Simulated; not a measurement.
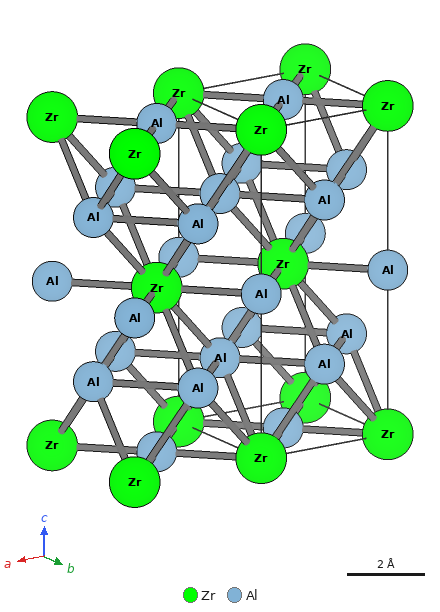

Reference structure: a symmetric starting cell of ZrAl$_{3}$. A ball-and-stick model of the conventional cell (2 times the calculation's cell), repeated 2 × 1 × 1 with one cell outlined, seen from a free direction. Lengths and directions refer to the drawn axes.

Theory: DFT PBE, scalar-relativistic, plane waves, PAW. Set-up: plane-wave cutoff 420 eV; k-point mesh 16 × 16 × 16; occupations gaussian; smearing width 0.1 eV; no spin polarisation.

Now this is done to it. The cell is strained by +4.0 % along c and −2.0 % across it (volume 0.0 %), the atoms keeping their fractional coordinates. No relaxation follows. The starting cell wasn't computed here and needn't be at equilibrium, so pressure and forces aren't due to the change alone.

Q: What does the calculation give for the changed structure?

A: The pressure is 2.2 GPa (not all of it need come from the change, since the unchanged cell can be under pressure at this level too). The principal stresses (compression positive) are −4.8 GPa along c and 5.7 GPa across it. All forces vanish by symmetry. Among the bonded contacts that change: Al–Zr 2.789 → 2.734 Å, Al–Al 2.789 → 2.734 Å, Al–Zr 2.985 → 3.028 Å. The space group stays I4/mmm (No. 139).

Drawn alike, the variant:

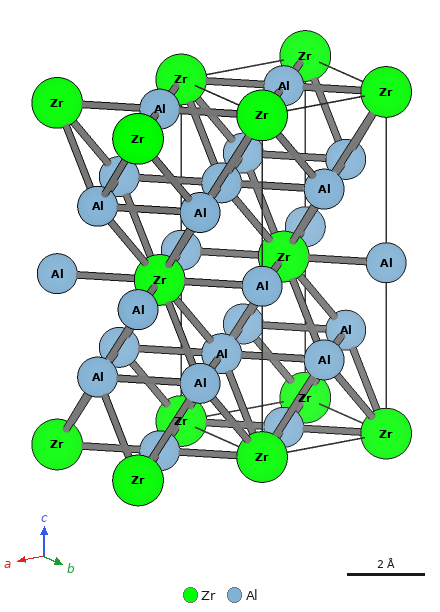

Time and hardware: the PBE single point behind this (4 atoms in its input) took 9.2 s (wall time) on one thread (processor not recorded). The program was a development build.
